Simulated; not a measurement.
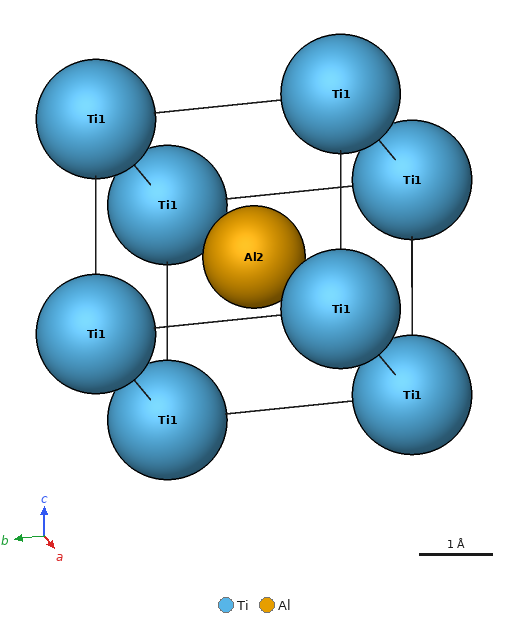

Fig. 1: The structure (spheres-only view of the cell of the calculation, seen at an oblique angle; atoms are numbered from 1 in the order of the input).

## TiAl: one change and its effect

System: TiAl (P4/mmm, 2 atoms in the cell).
Method of run A: DFT PBEsol, scalar-relativistic, plane waves, PAW, PAW set soft_1, no spin polarisation.

The structure derives from a Materials Project entry. Text and figures count atoms from 1; the logs count them from 0 in places.

**Input, run A**
```yaml
crystal:
  lattice:
    - [3.5032433677, 0.0, 0.0]
    - [0.0, 3.5032433677, 0.0]
    - [0.0, 0.0, 3.156075106]
  atoms:
    - { symbol: Ti, position: [0.0, 0.0, 0.0] }
    - { symbol: Al, position: [0.5, 0.5, 0.5] }
basis:
  ecutwfc: 520.0
kpoints:
  mp_grid: { grid: [14, 14, 14] }
hamiltonian:
  xc: pbesol
  pseudopotentials: { kind: paw, paw: { folder: soft_1 } }
scf:
  occupations: { method: gaussian, width: 0.15 }
output:
  forces: true
  stress: true
  eigenvalues: true
```

Launched with:
```bash
dft run input.yaml --threads 1 --pin off --max-ram 2048MiB --backend cpu --events-out ev --progress --plain --runs-dir out
```

Hardware: 1 thread of Arm Neoverse V1, 24 GiB of memory available, shared host.

**Output, shortened to warnings, some set-up lines, iterations and results (run A)**
```
Warning: [file] the record states the generating functional pbe (its physics header spells it `PBE`), which answers neither for hamiltonian.xc's functional nor for the pbesol family's — results may be inconsistent (PPs are generated against a specific XC)
Warning: [file] the record states the generating functional pbe (its physics header spells it `PBE`), which answers neither for hamiltonian.xc's functional nor for the pbesol family's — results may be inconsistent (PPs are generated against a specific XC)
Basis set: ecut = 520 eV, 1059 PW (Γ), exchange–correlation on 54×54×48 points (8 copies of the dense FFT grid, shifted against one another)
Symmetry: 16 space group operations
k-points: 288 of 2744
Initial density: superposition of atomic densities (chi_scale 0.1, normalization cell, long waves kept (reshape's long-wave potential 0.00 eV rms))
[...]
SCF iter   1: F=—  HF=-2998.790940 eV  |F-HF|=—  |Δ(HF+E_count)|=         —  Δρ=4.00e-2  dr2=6.30e-1  ethr=3.10e-3  ⟨swp⟩=4.5  Hψ=17048  notcnv=0
SCF iter   2: F=—  HF=-2998.668733 eV  |F-HF|=—  |Δ(HF+E_count)|=   1.22e-1  Δρ=2.26e-2  dr2=2.16e-1  ethr=3.10e-3  ⟨swp⟩=2.0  Hψ=6848  notcnv=0  defer=16
SCF iter   3: F=—  HF=-2998.594015 eV  |F-HF|=—  |Δ(HF+E_count)|=   7.47e-2  Δρ=1.31e-3  dr2=6.16e-4  ethr=1.44e-3  ⟨swp⟩=2.6  Hψ=5892  notcnv=0  defer=17
SCF iter   4: F=—  HF=-2998.594019 eV  |F-HF|=—  |Δ(HF+E_count)|=   3.49e-6  Δρ=3.24e-4  dr2=2.94e-5  ethr=4.11e-6  ⟨swp⟩=2.1  Hψ=5374  notcnv=0  defer=17
SCF iter   5: F=—  HF=-2998.594008 eV  |F-HF|=—  |Δ(HF+E_count)|=   1.08e-5  Δρ=1.16e-4  dr2=4.81e-6  ethr=1.96e-7  ⟨swp⟩=2.7  Hψ=5567  notcnv=0  defer=16
SCF iter   6: F=-2998.594007 eV  HF=-2998.594007 eV  |F-HF|=2.05e-8  |Δ(HF+E_count)|=   1.32e-6  Δρ=1.37e-5  dr2=3.61e-8  ethr=6.67e-10  ⟨swp⟩=3.0  Hψ=12755  notcnv=0
SCF 1 converged in 6 iterations: F = -2998.594007 eV  dr2 = 3.61e-8
SCF converged after 6 iterations
Free energy (F): -2998.594007 eV
Harris-Foulkes:  -2998.594007 eV  (|F-HF|=2.05e-8)
Internal energy: -2998.556651 eV  (E = F + TS)
E sigma→0 (E₀):  -2998.575329 eV
Entropy (-TS):   -0.037356 eV (-18.678 meV/atom)
Fermi energy:    8.945555 eV
--- Per-component energies (eV) ---
  E_band       = -198.470357
  E_kinetic    = 297.784977
  E_local      = -1179.302328  (includes V_loc(G=0)·N_el)
  E_nonlocal   = 72.032832
  E_hartree    = 478.891344
  E_xc         = -150.056872
  E_vxc        = -170.914348  (∫ρ·V_xc dr)
  E_paw        = -1473.422818  (= ΣΔE_a)
  E_vpaw       = -175.849876  (= ΣTr[D̂ρ^β])
  E_aug_tail   = -0.000026  (compensation charges beyond the density's cutoff)
  E_ewald      = -1044.642284
  E_core_change = 0.158524  (= ΣΔE_core)
  E_smearing   = -0.037356  (= −TS)
  E_closure    = 0.000000  (closes the sum)
  Σ components = -2998.594007   (vs F -2998.594007, Δ=0.00e0)
--- Forces (eV/Å), atoms counted from 1 ---
  atom   1  Ti    -0.00000000     0.00000000     0.00000000
  atom   2  Al    -0.00000000    -0.00000000     0.00000000
  max |Σ_I F_I| component: 8.87e-31 eV/Å
--- Stress (GPa, compression-positive) ---
      -15.116663       0.000000       0.000000
        0.000000     -15.116663       0.000000
        0.000000       0.000000     -17.619906
  P = ⅓ Tr σ = -15.9511 GPa (-159.511 kbar)
```

Run B used a changed input.

**The two runs side by side**

| quantity | run A | run B |
| --- | --- | --- |
| outcome | converged | converged |
| free energy per atom (eV) | −1499.2970 | −1499.4173 |
| energy per atom, smearing taken to zero (eV) | −1499.2877 | −1499.4090 |
| gap on the mesh (eV) | 0.00 | 0.00 |
| pressure (GPa) | −15.95 | −12.46 |
| volume per atom (Å³) | 19.37 | 18.09 |
| largest force (eV/Å) | 0.000 | 0.000 |
| SCF iterations | 6 | 7 |
| irreducible k-points | 288 | 512 |
| plane waves at Γ | 1059 | 983 |
| wall time (shared host) | 12 s | 17 s |

What was changed in the input?

The change (lines with − go, lines with + come):
```diff
-    - [3.5032433677, 0.0, 0.0]
+    - [3.2719030624, 0.0, 0.0]
```

With the same functional and potentials, run B lies 120.2 meV per atom lower. The pressure goes from −15.95 to −12.46 GPa. The volume per atom goes from 19.37 to 18.09 Å³. The SCF takes 7 iterations against 6. The irreducible k-points go from 288 to 512. The plane waves at Γ go from 1059 to 983.

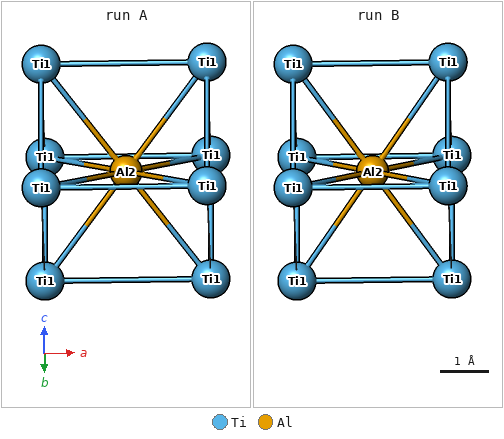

Fig. 2: The two input geometries at one scale (ball-and-stick view of the cell of the calculation, seen at an oblique angle). No atom moves by more than 0.005 Å relative to the cell. Cell: a 3.503 → 3.272 Å (−6.6 %), b stays at 3.503 Å, c stays at 3.156 Å. Volume −6.6 %. Among the contacts that change: Ti1–Ti1 3.503 → 3.272 Å, Ti1–Al2 2.937 → 2.870 Å.

**Output, shortened to warnings, some set-up lines, iterations and results (run B)**
```
Warning: [file] the record states the generating functional pbe (its physics header spells it `PBE`), which answers neither for hamiltonian.xc's functional nor for the pbesol family's — results may be inconsistent (PPs are generated against a specific XC)
Warning: [file] the record states the generating functional pbe (its physics header spells it `PBE`), which answers neither for hamiltonian.xc's functional nor for the pbesol family's — results may be inconsistent (PPs are generated against a specific XC)
Basis set: ecut = 520 eV, 983 PW (Γ), exchange–correlation on 50×54×48 points (8 copies of the dense FFT grid, shifted against one another)
Symmetry: 8 space group operations
k-points: 512 of 2744
Initial density: superposition of atomic densities (chi_scale 0.1, normalization cell, long waves kept (reshape's long-wave potential 0.00 eV rms))
[...]
SCF iter   1: F=—  HF=-2999.040186 eV  |F-HF|=—  |Δ(HF+E_count)|=         —  Δρ=4.13e-2  dr2=6.12e-1  ethr=3.10e-3  ⟨swp⟩=4.6  Hψ=30477  notcnv=0
SCF iter   2: F=—  HF=-2998.911038 eV  |F-HF|=—  |Δ(HF+E_count)|=   1.29e-1  Δρ=2.31e-2  dr2=2.05e-1  ethr=3.10e-3  ⟨swp⟩=2.0  Hψ=12236  notcnv=0  defer=31
SCF iter   3: F=—  HF=-2998.834483 eV  |F-HF|=—  |Δ(HF+E_count)|=   7.66e-2  Δρ=1.25e-3  dr2=4.93e-4  ethr=1.37e-3  ⟨swp⟩=2.6  Hψ=10719  notcnv=0  defer=32
SCF iter   4: F=—  HF=-2998.834524 eV  |F-HF|=—  |Δ(HF+E_count)|=   4.06e-5  Δρ=2.48e-4  dr2=2.38e-5  ethr=3.29e-6  ⟨swp⟩=2.1  Hψ=9230  notcnv=0  defer=32
SCF iter   5: F=—  HF=-2998.834505 eV  |F-HF|=—  |Δ(HF+E_count)|=   1.86e-5  Δρ=1.02e-4  dr2=4.10e-6  ethr=1.59e-7  ⟨swp⟩=2.3  Hψ=8872  notcnv=0  defer=31
SCF iter   6: F=—  HF=-2998.834504 eV  |F-HF|=—  |Δ(HF+E_count)|=   1.17e-6  Δρ=1.86e-5  dr2=1.18e-7  ethr=2.73e-8  ⟨swp⟩=2.3  Hψ=8060  notcnv=0  defer=31
SCF iter   7: F=-2998.834504 eV  HF=-2998.834504 eV  |F-HF|=1.29e-9  |Δ(HF+E_count)|=   1.62e-8  Δρ=2.49e-6  dr2=2.19e-9  ethr=6.67e-10  ⟨swp⟩=5.1  Hψ=25888  notcnv=0
SCF 1 converged in 7 iterations: F = -2998.834504 eV  dr2 = 2.19e-9
SCF converged after 7 iterations
Free energy (F): -2998.834504 eV
Harris-Foulkes:  -2998.834504 eV  (|F-HF|=1.29e-9)
Internal energy: -2998.801686 eV  (E = F + TS)
E sigma→0 (E₀):  -2998.818095 eV
Entropy (-TS):   -0.032817 eV (-16.409 meV/atom)
Fermi energy:    9.743093 eV
--- Per-component energies (eV) ---
  E_band       = -186.280327
  E_kinetic    = 299.906456
  E_local      = -1144.358953  (includes V_loc(G=0)·N_el)
  E_nonlocal   = 72.288687
  E_hartree    = 467.187105
  E_xc         = -151.072317
  E_vxc        = -172.246306  (∫ρ·V_xc dr)
  E_paw        = -1473.692301  (= ΣΔE_a)
  E_vpaw       = -176.244847  (= ΣTr[D̂ρ^β])
  E_aug_tail   = -0.000027  (compensation charges beyond the density's cutoff)
  E_ewald      = -1069.218860
  E_core_change = 0.158524  (= ΣΔE_core)
  E_smearing   = -0.032817  (= −TS)
  E_closure    = 0.000000  (closes the sum)
  Σ components = -2998.834504   (vs F -2998.834504, Δ=0.00e0)
--- Forces (eV/Å), atoms counted from 1 ---
  atom   1  Ti     0.00000000     0.00000000     0.00000000
  atom   2  Al    -0.00000000    -0.00000000     0.00000000
  max |Σ_I F_I| component: 4.93e-32 eV/Å
--- Stress (GPa, compression-positive) ---
      -14.394111       0.000000       0.000000
        0.000000      -8.757150       0.000000
        0.000000       0.000000     -14.214129
  P = ⅓ Tr σ = -12.4551 GPa (-124.551 kbar)
```

For both runs: Warnings: the PAW datasets were made with another functional. For run A: The cell is under a tension of 16.0 GPa at this level, so it is not at its volume of zero pressure. For run B: The cell is under a tension of 12.5 GPa at this level, so it is not at its volume of zero pressure.
